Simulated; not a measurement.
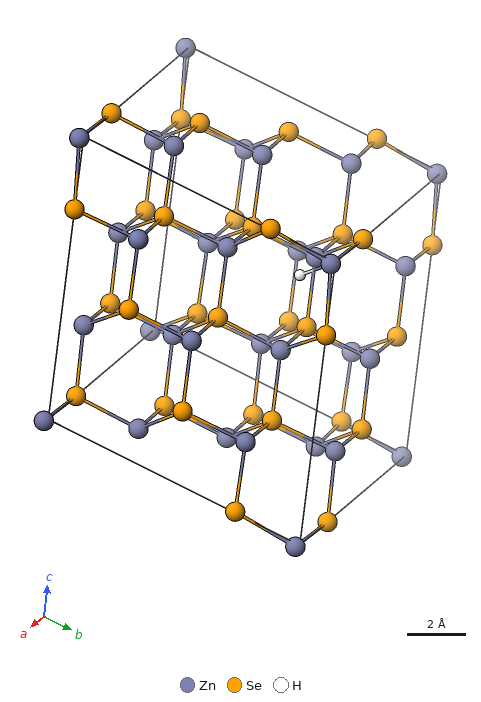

Fig. 1: The input geometry of the first run (ball-and-stick view of the cell of the calculation, seen slightly off an axis). An atom can appear more than once, as a periodic image.

# Two runs on Zn16HSe16

System: Zn16HSe16 (defect cell, 33 atoms in the cell, total charge +1).
Method of the first run: DFT PBE, scalar-relativistic, plane waves, PAW, no spin polarisation.

The structure derives from a Materials Project entry. Text and figures count atoms from 1; the logs count them from 0 in places.

Input file, the first run:
```yaml
crystal:
  lattice:
    - [5.7317611754, -5.7317611754, -5.7317611754]
    - [-5.7317611754, -5.7317611754, 5.7317611754]
    - [-5.7317611754, 5.7317611754, -5.7317611754]
  atoms:
    - { symbol: Zn, position: [0.2469253517, 0.246721222, 0.4938149282] }
    - { symbol: Zn, position: [0.2469463392, 0.4934664109, 0.2471313051] }
    - { symbol: Zn, position: [0.2526597874, 0.7483217697, -0.000656334] }
    - { symbol: Zn, position: [-0.0007732699, 0.2522694106, 0.7487171231] }
    - { symbol: Zn, position: [0.2524191841, -0.0009355786, 0.7487429255] }
    - { symbol: Zn, position: [-0.0031793758, 0.4981594035, 0.4985677778] }
    - { symbol: Zn, position: [-0.000784762, 0.7483788308, 0.2528424889] }
    - { symbol: Zn, position: [0.7485115771, 0.2524272783, -0.0006579644] }
    - { symbol: Zn, position: [0.9791441244, 0.9767518029, 0.9779577727] }
    - { symbol: Zn, position: [0.748308206, 0.5002595076, 0.751254296] }
    - { symbol: Zn, position: [0.7511820591, 0.7482646704, 0.4989978525] }
    - { symbol: Zn, position: [0.4936710341, 0.2467002682, 0.2471140552] }
    - { symbol: Zn, position: [0.7485895253, -0.0008849908, 0.2527050952] }
    - { symbol: Zn, position: [0.4983936189, 0.4981686273, -0.0029770204] }
    - { symbol: Zn, position: [0.4961115584, 0.7448448868, 0.7444474123] }
    - { symbol: Zn, position: [0.4983726367, -0.0033958181, 0.4985713201] }
    - { symbol: Se, position: [-0.0006501504, 0.2495952166, 0.4987309606] }
    - { symbol: Se, position: [-0.0006948963, 0.4983340936, 0.2499823623] }
    - { symbol: Se, position: [0.0027182338, 0.7436209622, 0.0057186194] }
    - { symbol: Se, position: [0.7479454311, 0.2480168756, 0.7480776391] }
    - { symbol: Se, position: [-1.41645e-05, -0.0001962693, 0.7426437523] }
    - { symbol: Se, position: [0.7449863682, 0.4961938623, 0.499954703] }
    - { symbol: Se, position: [0.7479250176, 0.7477868036, 0.2483141555] }
    - { symbol: Se, position: [0.4984991243, 0.2495851468, -0.000501396] }
    - { symbol: Se, position: [0.7417266822, 0.0013169854, 0.0007350699] }
    - { symbol: Se, position: [0.4926940399, 0.4940112132, 0.7387055942] }
    - { symbol: Se, position: [0.4968975144, 0.7443907828, 0.4975128461] }
    - { symbol: Se, position: [0.2367308106, 0.236525233, 0.2369130347] }
    - { symbol: Se, position: [0.4985415968, -0.0009044488, 0.2499686768] }
    - { symbol: Se, position: [0.2497825994, 0.498280376, -0.0005185912] }
    - { symbol: Se, position: [0.2481788634, 0.7477720291, 0.7480953393] }
    - { symbol: Se, position: [0.2497817161, -0.0008591448, 0.4987568346] }
    - { symbol: H, position: [0.8055637975, 0.8047645838, 0.8064290048] }
  host:
    lattice:
      - [0.0, 2.8658805877, 2.8658805877]
      - [2.8658805877, 0.0, 2.8658805877]
      - [2.8658805877, 2.8658805877, 0.0]
    atoms:
      - { symbol: Zn, position: [0.0, 0.0, 0.0] }
      - { symbol: Se, position: [0.75, 0.75, 0.75] }
total_charge: 1
basis:
  ecutwfc: 420
  xc_grid: 2
kpoints:
  mp_grid: { grid: [2, 2, 2], shift: [0.5, 0.5, 0.5] }
hamiltonian:
  xc: pbe
scf:
  occupations: { method: gaussian, width: 0.01 }
output:
  forces: true
  stress: false
  eigenvalues: true
  charged_corrections:
    defect_position: [0.75, 0.75, 0.75]
    epsilon: [[10.789, 0.0, 0.0], [0.0, 10.789, 0.0], [0.0, 0.0, 10.789]]
  write_density: true
  write_potential: true
  elf: true
  volumetric_format: npy
relax:
  adjacent_minimum: "off"
  f_tol: 0.025
  max_steps: 45
```

Command:
```bash
dft run input.yaml --threads 4 --pin off --max-ram 10240MiB --backend cpu --events-out ev --progress --plain --runs-dir out
```

Hardware: 4 threads of Intel Xeon (Granite Rapids), 32 GiB of memory available, shared host.

Output, shortened to warnings, some set-up lines, iterations and results (the first run):
```
Basis set: ecut = 420 eV, 14771 PW (Γ), exchange–correlation on 144×144×144 points (8 copies of the dense FFT grid, shifted against one another)
Symmetry: 1 space group operations
k-points: 4 of 8 (time reversal used)
Initial density: superposition of atomic densities (neutral atoms scaled as one to the charged cell's electrons: chi_scale 0, normalization atom), corrected by the library's trained network
[...]
SCF iter   1: F=—  HF=-140653.534760 eV  |F-HF|=—  |Δ(HF+E_count)|=         —  Δρ=1.48e-2  dr2=3.01e0  ethr=1.77e-3  ⟨swp⟩=6.0  Hψ=4195  notcnv=0  defer=7
SCF iter   2: F=—  HF=-140652.835160 eV  |F-HF|=—  |Δ(HF+E_count)|=   7.00e-1  Δρ=4.66e-3  dr2=3.63e-1  ethr=6.71e-4  ⟨swp⟩=3.0  Hψ=1782  notcnv=0  defer=154
SCF iter   3: F=—  HF=-140652.735619 eV  |F-HF|=—  |Δ(HF+E_count)|=   9.95e-2  Δρ=3.05e-3  dr2=6.81e-2  ethr=8.09e-5  ⟨swp⟩=3.0  Hψ=1782  notcnv=0  defer=154
SCF iter   4: F=—  HF=-140652.713109 eV  |F-HF|=—  |Δ(HF+E_count)|=   2.25e-2  Δρ=1.44e-3  dr2=1.41e-2  ethr=1.52e-5  ⟨swp⟩=2.8  Hψ=1475  notcnv=0  defer=154
SCF iter   5: F=—  HF=-140652.712262 eV  |F-HF|=—  |Δ(HF+E_count)|=   8.47e-4  Δρ=4.36e-4  dr2=1.88e-3  ethr=3.14e-6  ⟨swp⟩=2.0  Hψ=2102  notcnv=0  defer=154
[... 135 lines ...]
SCF iter   5: F=—  HF=-140654.592773 eV  |F-HF|=—  |Δ(HF+E_count)|=   2.49e-6  Δρ=9.07e-6  dr2=7.33e-7  ethr=9.61e-10  ⟨swp⟩=2.0  Hψ=1807  notcnv=0  defer=157
SCF iter   6: F=—  HF=-140654.592773 eV  |F-HF|=—  |Δ(HF+E_count)|=   3.49e-7  Δρ=3.92e-6  dr2=2.11e-7  ethr=1.64e-10  ⟨swp⟩=2.0  Hψ=1795  notcnv=0  defer=157
SCF iter   7: F=-140654.592773 eV  HF=-140654.592773 eV  |F-HF|=3.01e-8  |Δ(HF+E_count)|=   1.39e-7  Δρ=1.34e-6  dr2=3.13e-8  ethr=2.23e-11  ⟨swp⟩=13.2  Hψ=9144  notcnv=0
SCF 17 converged in 7 iterations: F = -140654.592773 eV  dr2 = 3.13e-8
relax step  17: F+E_penalty+E_count = -140654.59277323 eV  Δ(F+E_penalty+E_count) = -2.790e-4 eV  max|allowed force component| = 1.449e-2 eV/Å  Δτ_max = 0.0516 Å  (7 SCF …
SCF converged after 7 iterations
Free energy (F): -140654.592773 eV
Harris-Foulkes:  -140654.592773 eV  (|F-HF|=3.01e-8)
Internal energy: -140654.592773 eV  (E = F + TS)
E sigma→0 (E₀):  -140654.592773 eV
Fermi energy:    7.295881 eV
--- Per-component energies (eV) ---
  E_band       = -6271.427172
  E_kinetic    = 3995.309326
  E_local      = -71335.002152  (includes V_loc(G=0)·N_el)
  E_nonlocal   = 298.032677
  E_hartree    = 33013.465048
  E_xc         = -3858.303619
  E_vxc        = -2396.820756  (∫ρ·V_xc dr)
  E_paw        = -59834.824941  (= ΣΔE_a)
  E_vpaw       = -2859.859389  (= ΣTr[D̂ρ^β])
  E_aug_tail   = -0.016333  (compensation charges beyond the density's cutoff)
  E_ewald      = -42933.252780
  E_smearing   = -0.000000  (= −TS)
  E_closure    = 0.000000  (closes the sum)
  E_deformation_potential = 12.099756  (in the stress; not in F)
  Σ components = -140654.592773   (vs F -140654.592773, Δ=0.00e0)
--- Forces (eV/Å), atoms counted from 1 ---
  atom   1  Zn    -0.00041440    -0.00039418    -0.00198817
  atom   2  Zn    -0.00034494    -0.00196904    -0.00044678
  atom   3  Zn    -0.00012629    -0.00132647    -0.00042333
  atom   4  Zn     0.00131940     0.00030804    -0.00030382
  atom   5  Zn    -0.00002662    -0.00029258    -0.00119618
  atom   6  Zn    -0.00086284     0.00214984     0.00227965
  atom   7  Zn     0.00134146    -0.00024161     0.00030622
  atom   8  Zn     0.00008298    -0.00124451    -0.00109352
  atom   9  Zn     0.00097500    -0.00026525    -0.00029526
  atom  10  Zn    -0.00045472    -0.00008164    -0.00027107
  atom  11  Zn    -0.00034427    -0.00025239    -0.00020625
  atom  12  Zn     0.00132225    -0.00102272    -0.00106810
  atom  13  Zn     0.00004454    -0.00095645    -0.00112946
  atom  14  Zn     0.00080938     0.00163960     0.00240584
  atom  15  Zn    -0.00038843     0.00091601     0.00080651
  atom  16  Zn     0.00084260     0.00231608     0.00178590
  atom  17  Se     0.00154875     0.00446156     0.00446169
  atom  18  Se     0.00117115     0.00484470     0.00470670
  atom  19  Se    -0.00545095     0.00254674    -0.00172308
  atom  20  Se    -0.00204647    -0.00274254    -0.00101498
  atom  21  Se    -0.00532996    -0.00195845     0.00225162
  atom  22  Se     0.00895962    -0.00200060    -0.00119393
  atom  23  Se    -0.00163754    -0.00101154    -0.00274738
  atom  24  Se    -0.00257791     0.00020273     0.00339375
  atom  25  Se     0.01449508    -0.01114708    -0.01201729
  atom  26  Se     0.00050232     0.00388687    -0.00358226
  atom  27  Se     0.00072710    -0.00341116     0.00426230
  atom  28  Se     0.00286573     0.00455324     0.00480620
  atom  29  Se    -0.00236031     0.00393648     0.00037825
[...]
```

The second run used a changed input.

The two runs side by side:

```tsv
quantity	the first run	the second run
outcome	converged	converged
free energy per atom (eV)	−4262.2604	−4261.8021
gap on the mesh (eV)	2.72	2.39
largest force (eV/Å)	0.022	0.028
SCF iterations	111	138
irreducible k-points	4	4
wall time (shared host)	5.3 min	6.8 min
```

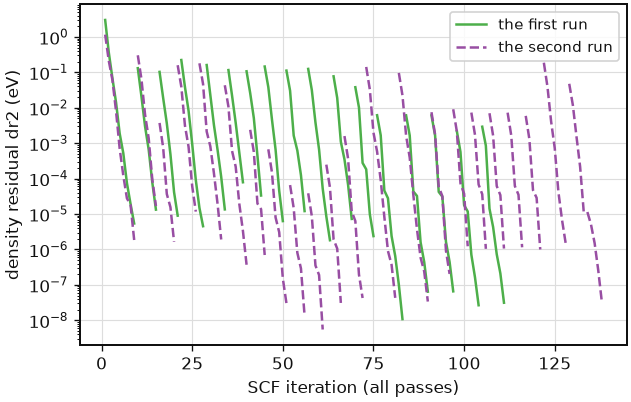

Fig. 2: Convergence of the two runs: density residual dr2 against the SCF iteration. A break in a curve parts two SCF passes. The first run takes 111 iterations in all, and the second run takes 138.

Which change of the input explains these differences?

The change (lines with − go, lines with + come):
```diff
-total_charge: 1
+total_charge: -1
```

The total energies belong to different systems, so their difference says nothing on which is more stable or more accurate. The gap on the mesh goes from 2.72 to 2.39 eV. A charged cell is computed with a uniform neutralising background, so its energy and pressure depend on the cell and aren't those of a real crystal. The SCF takes 138 iterations over all geometry steps against 111.

Output, shortened to warnings, some set-up lines, iterations and results (the second run):
```
Basis set: ecut = 420 eV, 14771 PW (Γ), exchange–correlation on 144×144×144 points (8 copies of the dense FFT grid, shifted against one another)
Symmetry: 1 space group operations
k-points: 4 of 8 (time reversal used)
Initial density: superposition of atomic densities (neutral atoms scaled as one to the charged cell's electrons: chi_scale 0, normalization atom), corrected by the library's trained network
[...]
SCF iter   1: F=—  HF=-140639.149334 eV  |F-HF|=—  |Δ(HF+E_count)|=         —  Δρ=1.15e-2  dr2=1.16e0  ethr=1.77e-3  ⟨swp⟩=6.0  Hψ=4208  notcnv=0  defer=11
SCF iter   2: F=—  HF=-140638.821368 eV  |F-HF|=—  |Δ(HF+E_count)|=   3.28e-1  Δρ=3.77e-3  dr2=2.11e-1  ethr=2.57e-4  ⟨swp⟩=2.0  Hψ=1782  notcnv=0  defer=158
SCF iter   3: F=—  HF=-140638.745839 eV  |F-HF|=—  |Δ(HF+E_count)|=   7.55e-2  Δρ=2.78e-3  dr2=6.09e-2  ethr=4.70e-5  ⟨swp⟩=2.0  Hψ=1460  notcnv=0  defer=158
SCF iter   4: F=—  HF=-140638.723566 eV  |F-HF|=—  |Δ(HF+E_count)|=   2.23e-2  Δρ=1.12e-3  dr2=7.98e-3  ethr=1.35e-5  ⟨swp⟩=2.0  Hψ=1782  notcnv=0  defer=158
SCF iter   5: F=—  HF=-140638.724605 eV  |F-HF|=—  |Δ(HF+E_count)|=   1.04e-3  Δρ=2.54e-4  dr2=7.04e-4  ethr=1.77e-6  ⟨swp⟩=2.0  Hψ=1524  notcnv=0  defer=158
[... 174 lines ...]
SCF iter   3: F=—  HF=-140639.469469 eV  |F-HF|=—  |Δ(HF+E_count)|=   1.76e-6  Δρ=1.21e-5  dr2=1.51e-6  ethr=1.13e-9  ⟨swp⟩=2.0  Hψ=1439  notcnv=0
SCF iter   4: F=—  HF=-140639.469469 eV  |F-HF|=—  |Δ(HF+E_count)|=   6.17e-7  Δρ=6.77e-6  dr2=2.58e-7  ethr=3.35e-10  ⟨swp⟩=2.0  Hψ=1500  notcnv=0
SCF iter   5: F=-140639.469469 eV  HF=-140639.469469 eV  |F-HF|=3.03e-8  |Δ(HF+E_count)|=   3.80e-8  Δρ=1.84e-6  dr2=3.24e-8  ethr=2.22e-11  ⟨swp⟩=10.0  Hψ=8959  notcnv=0
SCF 23 converged in 5 iterations: F = -140639.469469 eV  dr2 = 3.24e-8
relax step  23: F+E_penalty+E_count = -140639.46946928 eV  Δ(F+E_penalty+E_count) = -3.556e-6 eV  max|allowed force component| = 1.957e-2 eV/Å  Δτ_max = 0.0000 Å  (5 SCF …
SCF converged after 5 iterations
Free energy (F): -140639.469469 eV
Harris-Foulkes:  -140639.469469 eV  (|F-HF|=3.03e-8)
Internal energy: -140639.469469 eV  (E = F + TS)
E sigma→0 (E₀):  -140639.469469 eV
Fermi energy:    7.745513 eV
--- Per-component energies (eV) ---
  E_band       = -6243.808482
  E_kinetic    = 4017.018002
  E_local      = -71026.461846  (includes V_loc(G=0)·N_el)
  E_nonlocal   = 300.717436
  E_hartree    = 32871.916597
  E_xc         = -3876.347735
  E_vxc        = -2420.294507  (∫ρ·V_xc dr)
  E_paw        = -59834.709420  (= ΣΔE_a)
  E_vpaw       = -2858.600925  (= ΣTr[D̂ρ^β])
  E_aug_tail   = -0.016202  (compensation charges beyond the density's cutoff)
  E_ewald      = -43091.586301
  E_smearing   = -0.000000  (= −TS)
  E_closure    = -0.000000  (closes the sum)
  E_deformation_potential = -12.099756  (in the stress; not in F)
  Σ components = -140639.469469   (vs F -140639.469469, Δ=0.00e0)
--- Forces (eV/Å), atoms counted from 1 ---
  atom   1  Zn     0.00105731     0.00429159     0.00040447
  atom   2  Zn     0.00422983     0.00488387     0.00750860
  atom   3  Zn    -0.00074187     0.00210473    -0.00061534
  atom   4  Zn     0.00115615     0.00064113     0.00010167
  atom   5  Zn     0.00189400    -0.00379700    -0.00146098
  atom   6  Zn     0.00330663    -0.00127998    -0.00225221
  atom   7  Zn     0.00326434    -0.00196128    -0.00111163
  atom   8  Zn    -0.00008296     0.00115543     0.00099565
  atom   9  Zn    -0.00257691    -0.00262296     0.01187807
  atom  10  Zn    -0.00561059    -0.00520733     0.01957206
  atom  11  Zn    -0.00097011     0.00065457     0.00010863
  atom  12  Zn     0.00262130     0.00085208    -0.00125057
  atom  13  Zn    -0.00567070     0.00146475    -0.00090012
  atom  14  Zn    -0.00127536     0.00614084    -0.00262908
  atom  15  Zn     0.00400629    -0.00348899    -0.00241068
  atom  16  Zn    -0.00332001    -0.00351945     0.00363072
  atom  17  Se     0.00090891     0.00017906     0.00381595
  atom  18  Se    -0.00096869     0.00023254    -0.00304257
  atom  19  Se     0.00127295     0.00219610     0.00581498
  atom  20  Se     0.01582881     0.01557113    -0.01761317
  atom  21  Se    -0.00121700    -0.00471617     0.00212906
  atom  22  Se    -0.00042486     0.00411579     0.00170795
  atom  23  Se     0.00023971    -0.00153046    -0.00045718
  atom  24  Se    -0.00032434    -0.00044705     0.00422835
  atom  25  Se    -0.00530723    -0.00337245     0.00048510
  atom  26  Se     0.00555905     0.00185207     0.00220932
  atom  27  Se     0.00045995     0.00098235     0.00446921
  atom  28  Se    -0.01016346    -0.01018341    -0.01213476
  atom  29  Se    -0.00038920    -0.00081897    -0.00096688
[...]
```

For both runs: The cell is charged and computed with a neutralising background, so its energy and pressure depend on the cell and aren't those of a real crystal.
